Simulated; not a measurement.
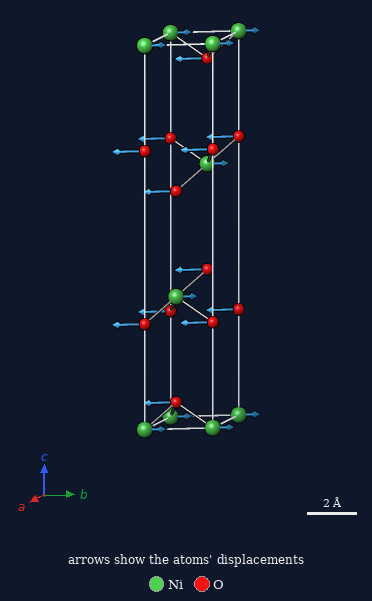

Lattice vibrations of crystalline NiO$_{2}$, space group R-3m (No. 166), at the zone centre. The optical levels lie at 478 (×2), 549 (×2), 554, 634 cm⁻¹. One mode is drawn. The blue arrows are the displacements of the atoms (eigenvector over the root of the mass), of arbitrary overall length and sign. A ball-and-stick model of the conventional cell (3 times the calculation's cell), seen slightly off an axis. Lengths and directions refer to the drawn axes.

The calculation used DFT PBE, scalar-relativistic, plane waves, PAW. (plane-wave cutoff 420 eV; k-point mesh 12 × 12 × 12; occupations fixed; no spin polarisation)

Frequencies are those without the non-analytic (LO–TO) term.

**To which level does it belong?**

The level at 549 cm⁻¹. This is the E_u mode (doubly degenerate; one member of the set is drawn), optical level 2 of 4, counted from below, infrared-active by symmetry. The O sublattice moves against the Ni sublattice, along b; the kinetic energy is shared as O 65 %, Ni 35 %. Its infrared intensity is 32 (D/Å)²/amu for the set.

Limits of the set-up: an element that often carries a moment was run without spin polarisation.

Timing: the PBE phonon run behind this needed 8.5 min of wall time on one thread of Arm Neoverse V2, with a peak memory of 1.5 GiB. Command: `dft run input.yaml --threads 1 --pin off --max-ram 2560MiB --backend cpu --events-out ev --progress --plain --runs-dir out`. The host was shared, and the program was a development build.
